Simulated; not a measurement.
Consider TaN.

```xyz
6
Lattice="5.1996 0.0000 0.0000 -2.5998 4.5030 0.0000 0.0000 0.0000 2.9104" Properties=species:S:1:pos:R:3 pbc="T T T"
Ta    0.0000    3.0020    1.4552
Ta    2.5998    1.5010    1.4552
Ta    0.0000    0.0000    0.0000
N     2.0404    0.0000    0.0000
N     1.5796    2.7360    0.0000
N    -1.0202    1.7670    0.0000
```

Space group P-62m.

The calculation used an electronic-structure code, DFT r2SCAN, scalar-relativistic, plane waves, PAW.

Q: What can the converged valence pseudo-density and electron localisation function tell about the bonding?

A: Ta–N (2.04 Å): the density is about 0.87 e/Å³ at the midpoint; the ELF peaks at about 0.85 in the valence shell of N, 0.6 Å from its nucleus, and is about 0.30 at the midpoint.

Q: Does the calculation make it a metal, or give it a gap?

A: It has no gap at the Fermi level in this calculation; for some compounds with open d or f shells that is a failure of the functional, or of the magnetic order tried, and not a property.

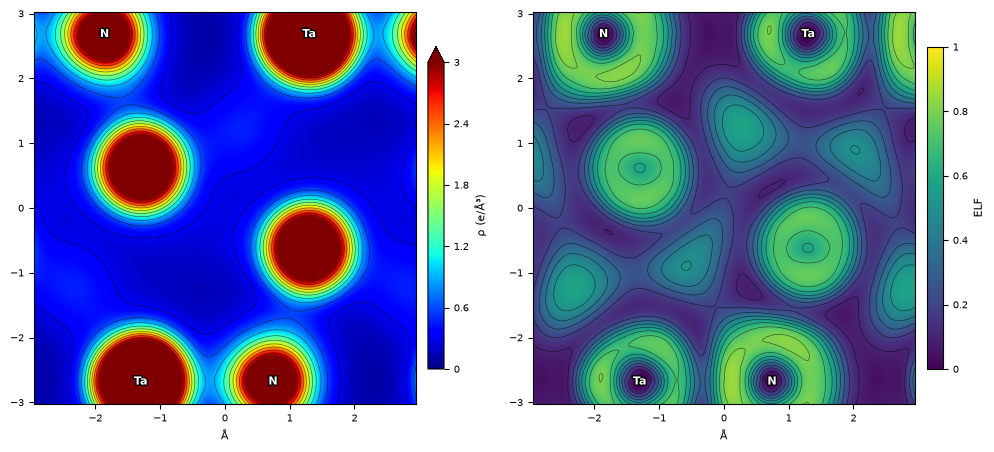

Computed valence pseudo-density and electron localisation function on the (011) plane of the conventional cell, in this order. Atoms just off the plane (Ta, 0.4 Å away) can leave unmarked features too.

Timing: a run of the r2SCAN cell relaxation behind this (6 atoms in its input) needed 2.3 min of wall time on one thread of Intel Xeon 6975P-C (Granite Rapids), with a peak memory of 0.72 GiB. Launch command: `dft run input.yaml --threads 1 --pin off --max-ram 2560MiB --backend cpu --events-out ev --progress --plain --runs-dir out`. The host was shared, and the program was a development build.
